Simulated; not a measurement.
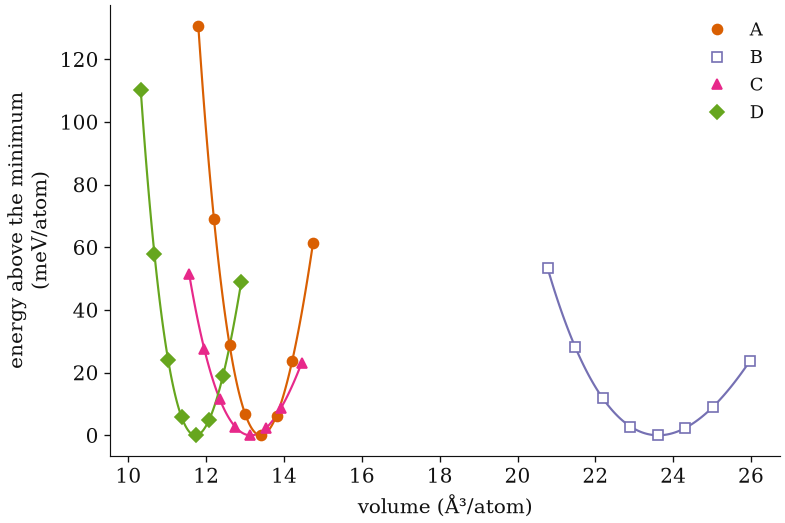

The figure shows the energy above the minimum against volume, with one curve for each compound, for BaLiF₃, CsPbF₃, Cu₃PdN and SrNbO₃ (all in space group Pm-3m (No. 221)). The labels are replaced by letters.

How it was computed, with an electronic-structure code: third-order Birch-Murnaghan fit to density functional energies at scaled volumes of the given relaxed cell, shape and atoms relaxed at each volume (as far as symmetry leaves them free); energies count from the fitted minimum; plane waves with PAW datasets, Γ-centred k mesh. Level: PBE, no spin polarisation.

| setting | value |
| --- | --- |
| wave cutoff | 420 eV |
| occupations | Gaussian |

Q: Which letter stands for which compound?

A: A: SrNbO3; B: CsPbF3; C: BaLiF3; D: Cu3PdN.

Limits of the calculation: a crossing between the sampled k points may be missed (Cu3PdN); no spin polarisation, a magnetic state may lie lower (SrNbO3).

Timing: 32 of the runs behind this (inputs of 5 atoms) took 1.8 to 40 s of wall time each (median 4.5 s), on one thread of Arm Neoverse V1 or Arm Neoverse V2. The hosts were shared, so the times are rough. The program was a development build.
